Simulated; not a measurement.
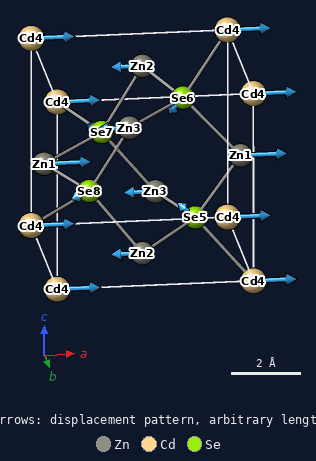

One vibrational mode of solid Zn3CdSe4 at the zone centre. The blue arrows are the displacements of the atoms (eigenvector over the root of the mass), of arbitrary overall length and sign. A ball-and-stick model of the cell of the calculation, seen from a free direction.

The calculation used DFT PBEsol, scalar-relativistic, plane waves, PAW. Set-up: plane-wave cutoff 420 eV; k-point mesh 6 × 6 × 6; occupations gaussian; smearing width 0.05 eV; no spin polarisation.

Frequencies are those without the non-analytic (LO–TO) term.

**Describe the mode and give its frequency.**

This is the T₂ mode (triply degenerate; one member of the set is drawn) at 180 cm⁻¹, optical level 3 of 8, counted from below, infrared- and Raman-active by symmetry. The kinetic energy is shared as Zn 45 %, Cd 35 %, Se 20 %.

Timing: the PBEsol phonon run behind this took 3.5 min on 2 threads of Arm Neoverse V2, with a peak memory of 1.3 GiB. The host was shared with other jobs. The program was a development build.
